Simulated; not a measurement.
System TaS2 (space group P6_3/mmc, No. 194); source of the atomic positions: the end point of a relaxation with the program, DFT PBEsol, scalar-relativistic, plane waves, PAW.

Space group P6_3/mmc (No. 194). a = 3.293 Å, b = 3.293 Å, c = 12.090 Å, α = 90.00°, β = 90.00°, γ = 120.00°

| atom | site | symmetry | x | y | z |
| --- | --- | --- | --- | --- | --- |
| Ta | 2b | -6m2 | 0.0000 | 0.0000 | 0.2500 |
| S | 4f | 3m. | 0.3333 | 0.6667 | 0.1210 |

Describe the stacking along c, with columns A (0, 0), B (1/3, 2/3), C (2/3, 1/3) of the hexagonal mesh.

S(B) – Ta(A) – S(B) – S(C) – Ta(A) – S(C) (six layers in 12.09 Å).

S layers alone: BBCC, a sequence in which some neighbouring layers lie directly above each other.

Ta: two trigonal-prismatic sites, counted in one hexagonal cell. Two of the four gaps between S layers are empty, 2.93 Å wide.

Polytype symbol 2H, the symbol of a layered MX2 polytype (number of slabs in the repeat and lattice).

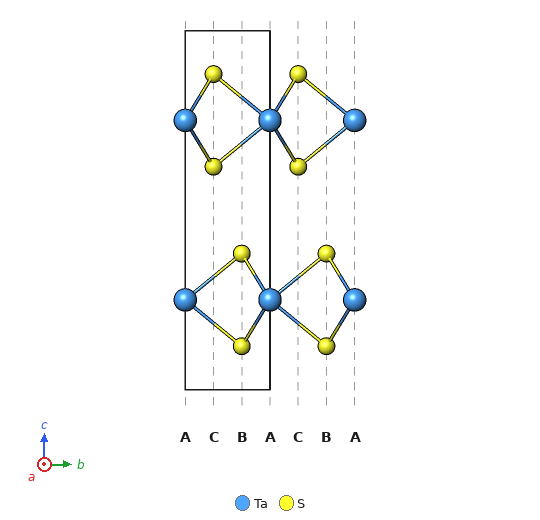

Projection along an edge of the hexagonal mesh, stacking direction c upwards. The dashed lines mark the three columns A (0, 0), B (1/3, 2/3) and C (2/3, 1/3). The sequence starts with the first layer at or above the cell's origin.

Time and hardware: a run of the PBEsol cell relaxation behind this (6 atoms in its input) took 56 s of wall time on one thread of Intel Xeon 6975P-C (Granite Rapids), with a peak memory of 0.51 GiB. Command: `dft run input.yaml --threads 1 --pin off --max-ram 2560MiB --backend cpu --events-out ev --progress --plain --runs-dir out`. The host was shared, so the time is rough. The program was a development build.
